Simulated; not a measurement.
# Calculations on NbPd2

**1. Relaxation**

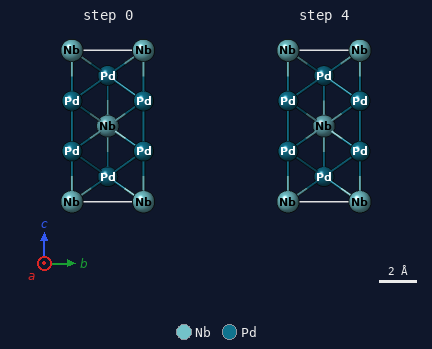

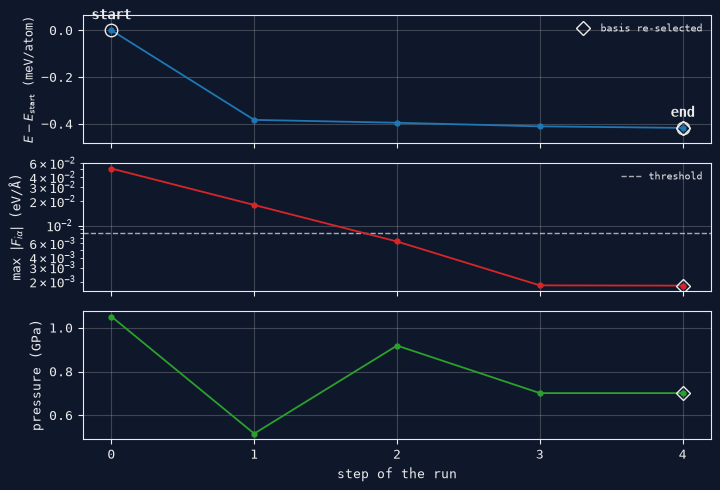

First and last geometry of a relaxation of crystalline NbPd$_{2}$ (set up in Immm), with the history of the run. Style: ball-and-stick. Shown: the cell of the calculation, along the a axis.

Case: uniaxial strain along c of -1.0 %; a, b and atoms relaxed.

Level of theory: DFT PBE, scalar-relativistic, plane waves, PAW. (plane-wave cutoff 420 eV; k-point mesh 12 × 10 × 4; occupations gaussian; smearing width 0.1 eV; no spin polarisation; cell relaxed at fixed c, angles; force threshold 0.008 eV/Å; at most 40 steps)

**What do the curves and the structures tell?**

It converged. After 3 accepted moves (4 points after the start) the energy has fallen by 0.4 meV per atom. The largest force component goes from 0.051 to 0.0018 eV/Å. The pressure goes from 1.05 to 0.70 GPa. The SCF was repeated once at an unchanged geometry on a basis and grid sized afresh for the cell, which shifted the energy by less than 0.05 meV per atom at most. The largest moves relative to the cell, 0.005 Å, are those of Pd atoms. Nb stays in place. The drawn cell changes as follows: a 2.856 → 2.841 Å (−0.5 %), b 3.962 → 3.989 Å (+0.7 %), c unchanged at 8.381 Å; the volume changes by +0.1 %. Among the contacts that change: Pd–Pd 2.856 → 2.841 Å, Nb–Nb 2.856 → 2.841 Å, Pd–Pd 2.781 → 2.790 Å, Nb–Pd 2.810 → 2.818 Å. The space group stays Immm (No. 71). The run took of the order of 90 core-seconds on a shared host.

**2. Relaxation**

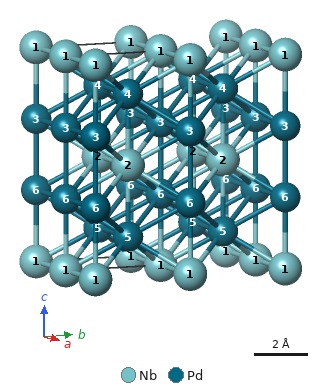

Starting structure of crystalline NbPd2 (set up in Immm). The picture is a ball-and-stick view of the cell of the calculation, repeated 2 × 2 × 1 with one cell outlined, seen slightly off an axis.

Case: uniaxial strain along c of -2.0 %; a, b and atoms relaxed.

The calculation used DFT PBE, scalar-relativistic, plane waves, PAW.

Input file:
```yaml
crystal:
  lattice:
    - [2.8634352516, 0.0, 0.0]
    - [0.0, 3.9723246082, 0.0]
    - [0.0, 0.0, 8.2964380264]
  atoms:
    - { symbol: Nb, position: [0.0, 0.0, 0.0] }
    - { symbol: Nb, position: [0.5, 0.5, 0.5] }
    - { symbol: Pd, position: [0.0, 0.0, 0.666461588] }
    - { symbol: Pd, position: [0.5, 0.5, 0.833538412] }
    - { symbol: Pd, position: [0.5, 0.5, 0.166461588] }
    - { symbol: Pd, position: [0.0, 0.0, 0.333538412] }
basis:
  ecutwfc: 420
kpoints:
  mp_grid: { grid: [12, 10, 4] }
hamiltonian:
  xc: pbe
scf:
  occupations: { method: gaussian, width: 0.1 }
output:
  forces: true
  stress: true
  eigenvalues: true
relax:
  adjacent_minimum: "off"
  f_tol: 0.008
  max_steps: 40
  cell: { stress_tol: 0.05, fix: [c, angles] }
```

Q: Predict the outcome.

A: The largest moves relative to the cell, 0.004 Å, are those of Pd3, Pd4, Pd5 and Pd6. Pd5 goes along +c. Nb stays in place. The volume changes by +0.2 %, with a 2.863 → 2.839 Å (−0.9 %), b 3.972 → 4.015 Å (+1.1 %), c unchanged at 8.296 Å. Among the contacts that change: Pd3–Pd3 2.863 → 2.839 Å, Nb1–Nb1 2.863 → 2.839 Å, Nb1–Pd4 2.811 → 2.822 Å, Pd3–Pd6 2.762 → 2.770 Å. The space group stays Immm (No. 71). After 2 accepted moves (4 points after the start) the energy has fallen by 1.0 meV per atom. The largest force component goes from 0.033 to 0.00067 eV/Å. Pressure: 2.20 GPa at the start and 1.59 GPa at the end. The line search rejected the trial step at point 2 of the run, counted from 0. The SCF was repeated once at an unchanged geometry on a basis and grid sized afresh for the cell, which shifted the energy by less than 0.05 meV per atom at most. The run took of the order of 90 core-seconds on a shared host.

After the run, drawn alike:

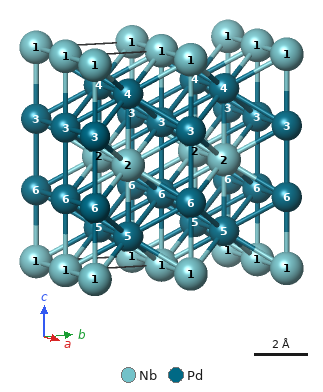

**3. A change**

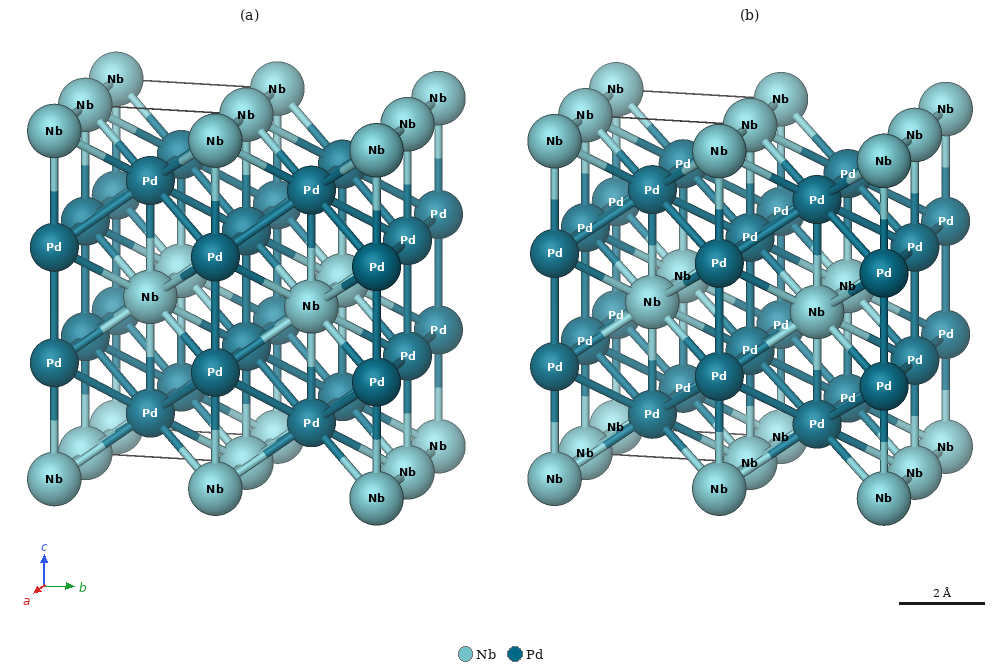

Left: a crystal of NbPd2 (set up in Immm). Right: the same structure after one change, at the same scale. The picture is a ball-and-stick view of the cell of the calculation, repeated 2 × 2 × 1 with one cell outlined, seen slightly off an axis.

Theory: DFT PBE, scalar-relativistic, plane waves, PAW. Set-up: plane-wave cutoff 420 eV; k-point mesh 12 × 10 × 4; occupations gaussian; smearing width 0.1 eV; no spin polarisation.

What was changed?

Uniaxial strain along c, −3.0 %, is applied. The a and b axes and the atoms are relaxed.

How do the computed properties respond?

The energy rises by 10.3 meV per atom. Pressure: 0.0 GPa before, 2.6 GPa after. The principal stresses (compression positive) are 7.8 GPa along c and none across it. The drawn cell changes as follows: a 2.849 → 2.837 Å (−0.4 %), b 3.953 → 4.041 Å (+2.2 %), c 8.466 → 8.212 Å (−3.0 %); the volume changes by −1.2 %. The largest moves relative to the cell, 0.012 Å, are those of Pd atoms. Nb stays in place. Near-neighbour distances before and after: Nb–Pd 2.828 → 2.731 Å, Pd–Pd 2.809 → 2.750 Å, Nb–Pd 2.812 → 2.826 Å, Pd–Pd 2.849 → 2.837 Å. The space group stays Immm (No. 71).

**4. Series**

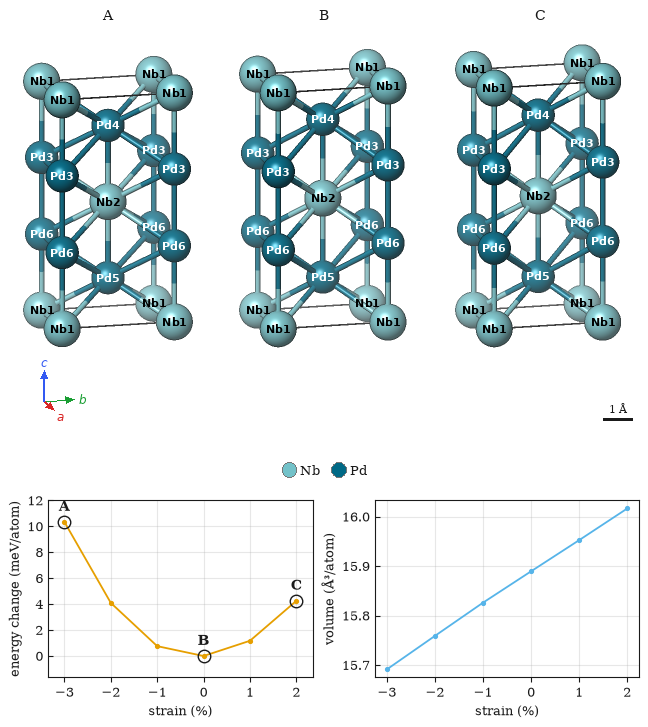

Members of a series of calculations on a crystal of NbPd₂ (set up in Immm), marked on the first curve. Style: ball-and-stick. Shown: the cell of the calculation, slightly off an axis.

Theory: DFT PBE, scalar-relativistic, plane waves, PAW. Set-up: plane-wave cutoff 420 eV; k-point mesh 12 × 10 × 4; occupations gaussian; smearing width 0.1 eV; no spin polarisation.

Describe the series.

Answer. Uniaxial strain along c; a, b and atoms relaxed. A (strain −3.0 %): energy change 10.3 meV/atom, volume 15.69 Å³ per atom. B (strain 0.0 %): energy change 0.0 meV/atom, volume 15.89 Å³ per atom. C (strain 2.0 %): energy change 4.3 meV/atom, volume 16.02 Å³ per atom. The rest compares A with C. The volume changes by +2.1 %, with a 2.837 → 2.848 Å (+0.4 %), b 4.041 → 3.907 Å (−3.3 %), c 8.212 → 8.635 Å (+5.2 %). Near-neighbour distances before and after: Nb–Pd 2.731 → 2.893 Å, Pd–Pd 2.750 → 2.849 Å, Nb–Pd 2.826 → 2.806 Å.
